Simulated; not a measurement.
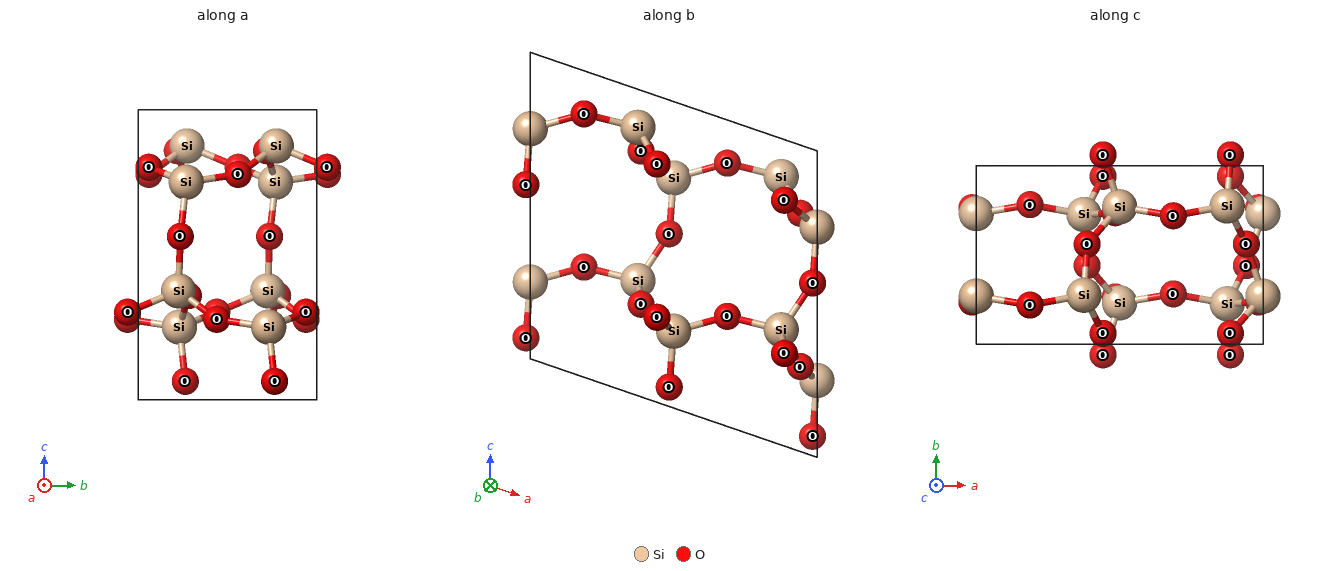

Figure: ball-and-stick view along the a axis, along the b axis and along the c axis. The parallelepiped is the conventional unit cell.

Lattice: a = 8.74 Å, b = 5.15 Å, c = 8.84 Å, α = 90.00°, β = 108.96°, γ = 90.00°.

Question: What is the chemical formula?

Answer: SiO$_{2}$. The cell holds 8 Si, 16 O, counting shared atoms by their share.

Question: To which lattice type does it belong?

Answer: Base-centred monoclinic.

Question: Which atoms are bonded to Si?

Answer: Each Si has four O in a tetrahedral arrangement at about 1.6 Å.

Question: How many neighbours does O have, and of what kind?

Answer: Two Si in a bent arrangement at about 1.6 Å.

Question: What kind of network do the bonds form?

Answer: The bonds build a three-dimensional framework.

It goes back to a structure as deposited in the Crystallography Open Database. Earlier steps of the study may have refined or changed the cell and positions. It was set up as input for a calculation with the program.

The PBE single point behind this (12 atoms in its input) was stopped at its time limit after 5.3 min of wall time on one thread of Arm Neoverse V2, with a peak memory of 1.1 GiB. The host was shared, and the program was a development build.
